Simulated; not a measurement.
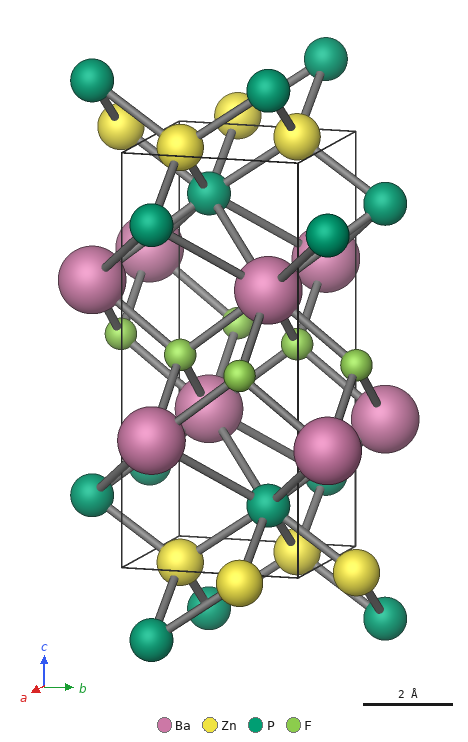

Drawn in the ball-and-stick manner and seen slightly off an axis. Atoms at the boundary of the simulation cell (the box) are drawn once for each face, edge or corner they touch. Bonds that leave the box are completed with the atoms at their other ends.

```yaml
crystal:
  lattice:
    - [4.20806, 0.00000, 0.00000]
    - [0.00000, 4.20806, 0.00000]
    - [0.00000, 0.00000, 9.57511]
  atoms:
    - { symbol: Ba, position: [0.25000, 0.25000, 0.33177] }
    - { symbol: Ba, position: [0.75000, 0.75000, 0.66823] }
    - { symbol: Zn, position: [0.25000, 0.75000, 0.00000] }
    - { symbol: Zn, position: [0.75000, 0.25000, 0.00000] }
    - { symbol: P, position: [0.75000, 0.75000, 0.14910] }
    - { symbol: P, position: [0.25000, 0.25000, 0.85090] }
    - { symbol: F, position: [0.25000, 0.75000, 0.50000] }
    - { symbol: F, position: [0.75000, 0.25000, 0.50000] }
```

The calculation used DFT, PAW plane waves, PBE, with a 420 eV plane-wave basis, Brillouin-zone sampling on a 6×6×3 mesh, Fermi-Dirac smearing of 0.1 eV, no spin polarisation.

State the Bader charges by element.

Answer. Ba +1.53 e; Zn +0.54 e; P -1.23 e; F -0.84 e.

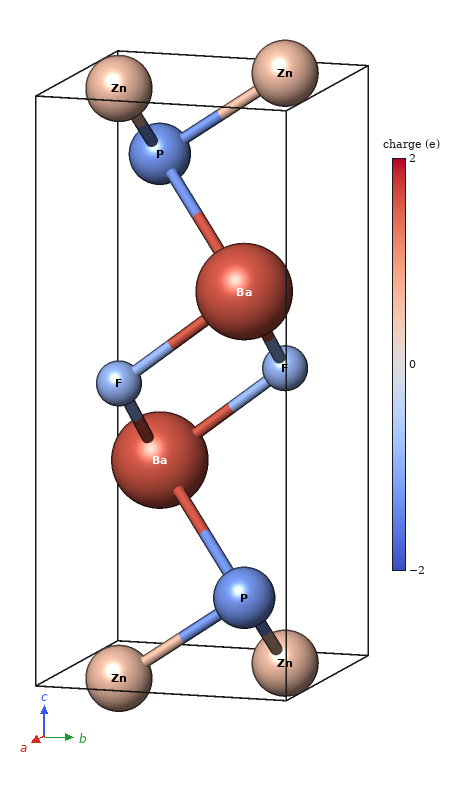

The atoms coloured by those charges.

Note that this is a measured structure from the Crystallography Open Database, scaled to 103.8 % of the listed volume, and that it hasn't been relaxed. A calculation with the program used it as input.

Timing: the run behind this (8 atoms in its input) took 1.8 min of wall time on one thread (processor not recorded). The command was `dft run input.yaml --threads 1 --pin off --max-ram 2560MiB --backend cpu --events-out ev --progress --plain --runs-dir out`. The program was a development build.
